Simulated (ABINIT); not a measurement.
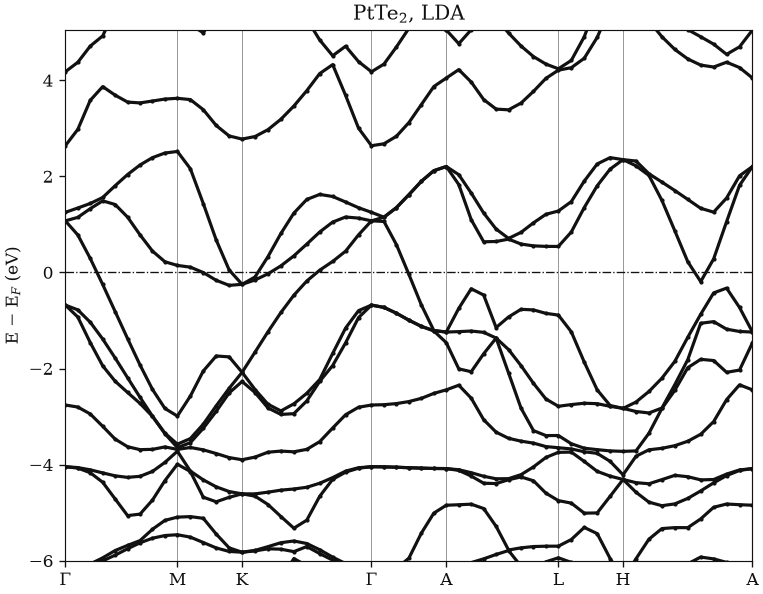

Band structure. Energies are counted from the Fermi level. The path runs straight from each named point to the next.

What lattice type does the k path imply?

A hexagonal (primitive) lattice: the path Γ–M–K–Γ–A–L–H–A runs through the special points of its Brillouin zone.

Calculation on CdI2-type PtTe₂, space group P-3m1 (No. 164), 3 atoms in the cell; a = 4.010 Å, c = 5.201 Å (hexagonal axes).

Computed with ABINIT 10.8.3 (patched build): LDA, JTH PAW LDA v2.0, no spin polarisation, no spin-orbit coupling, 8×8×5 k mesh, 544 eV cutoff, Fermi-Dirac smearing of 0.05 eV.

Does this material conduct, going by its bands?

A metal: bands cross the Fermi level along this path.

Which levels at A lie nearest to the Fermi level?

At A the nearest levels lie 1.24 eV below and 2.21 eV above the Fermi level.

Spin-orbit coupling is left out, which matters for Pt and Te. The cell is at 3 GPa in this functional. Bands are joined in order of energy, so crossings between the computed points show as kinks or gaps.

Time and hardware: the LDA-PZ band structure behind this (3 atoms in its input) needed 93 s of wall time on one thread of Intel Xeon Platinum 8488C (Sapphire Rapids). Command: `abinit run.abi > log 2>&1`. The host was shared, so the time is rough.
